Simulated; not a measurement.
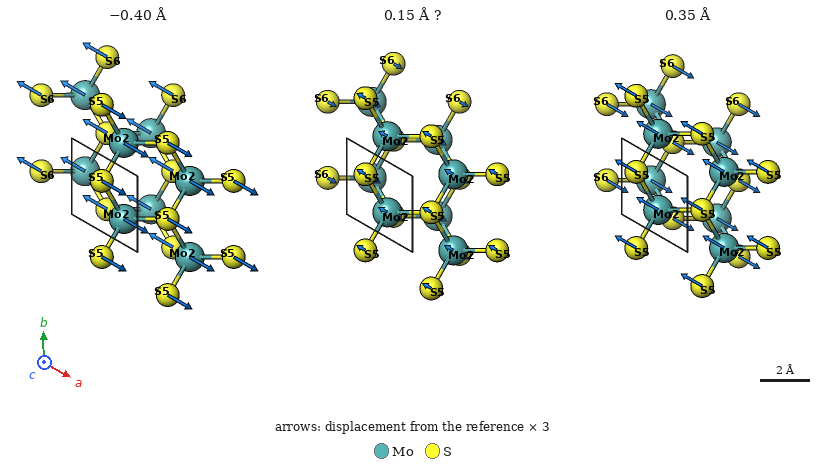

A crystal of MoS2 (P6_3/mmc): a normal mode at the zone centre (one arbitrary combination within a set of 2 degenerate modes) is frozen in with the cell fixed, the amplitude being the largest displacement of an atom. Style: ball-and-stick. Shown: the cell of the calculation, repeated 2 × 2 × 1 with one cell outlined, along the c axis. Blue arrows: displacements from the reference.

All numbers below come from DFT PBE+D3(BJ), scalar-relativistic, plane waves, PAW. Settings: plane-wave cutoff 420 eV; k-point mesh 12 × 12 × 4; occupations gaussian; smearing width 0.05 eV; no spin polarisation. Energies (free energies at the smearing named) are counted from the relaxed crystal.

```csv
largest displacement (Å),E − E(ref) (meV/cell)
−0.40,101.5
−0.20,28.8
0.00,0.0
0.05,1.9
0.10,7.4
0.15,?
0.25,44.0
0.30,61.7
0.35,81.0
```

### Estimate the missing energy from the other rows, and compare with the calculation.

A straight line between the two neighbours gives 19.6 meV/cell. A cubic through the four nearest rows (0.05, 0.10, 0.25, 0.30) gives, with Lagrange weights, (−0.3000)(1.9) + (1.0000)(7.4) + (0.5000)(44.0) + (−0.2000)(61.7) = 16.5 meV/cell. The calculation gives 16.5 meV/cell, so the cubic is right to the digits shown and the straight line 3.1 meV/cell too high, as the curve bends upwards here.

The whole profile:

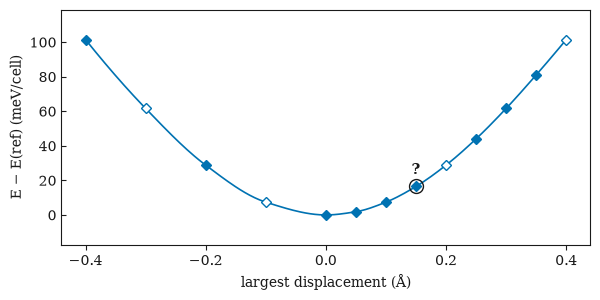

Wall time of the runs, where recorded: PBE+D3(BJ) single point (9 runs, 6 atoms), 4.2 to 17 s each; PBE+D3(BJ) phonon run, 70 s. They ran on 2 threads of Intel Xeon Platinum 8259CL (Skylake/Cascade Lake). Launch command: `dft run input.yaml --threads 2 --pin off --max-ram 5120MiB --backend cpu --events-out ev --progress --plain --runs-dir out`. This isn't a like-for-like benchmark. The hosts were shared, and the program was a development build.
